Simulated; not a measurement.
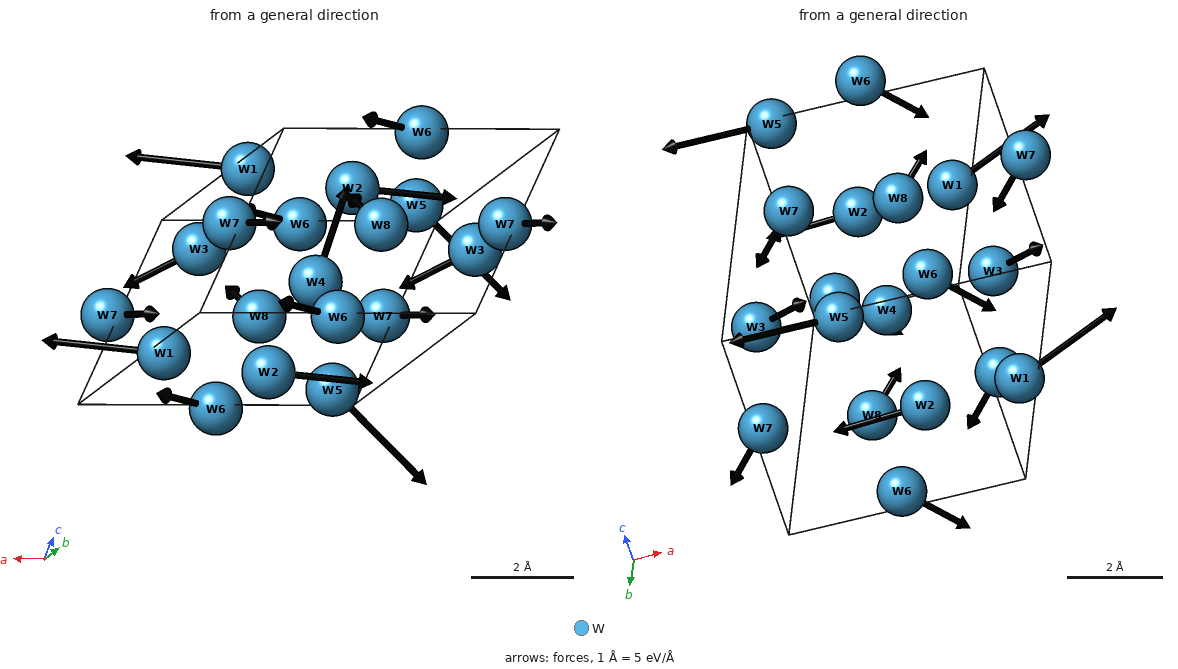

Structure drawing (spheres-only), viewed from two general directions. Lines trace the edges of the simulation cell. The arrows are the computed forces on the atoms.

System: W. All computed values are from DFT PBEsol, scalar-relativistic, plane waves, PAW. Settings: plane waves up to 420 eV, 10×10×10 k-points, Gaussian smearing of 0.15 eV, no spin polarisation.

> Are the atoms in equilibrium?

No. The atoms still feel forces of up to about 11 eV/Å, far above a usual threshold of 0.01 to 0.03 eV/Å.

> Where is the maximum force, and how large is it?

W1 and W5, about 11 eV/Å.

Provenance: a measured structure from the Crystallography Open Database. The cell was then strained or its atoms displaced on purpose. A calculation with the program used it as input.

Time and hardware: the PBEsol single point behind this (8 atoms in its input) took 3.3 min of wall time on 2 threads of Arm Neoverse V1, with a peak memory of 2.7 GiB. The host was shared with other jobs. The program was a development build.
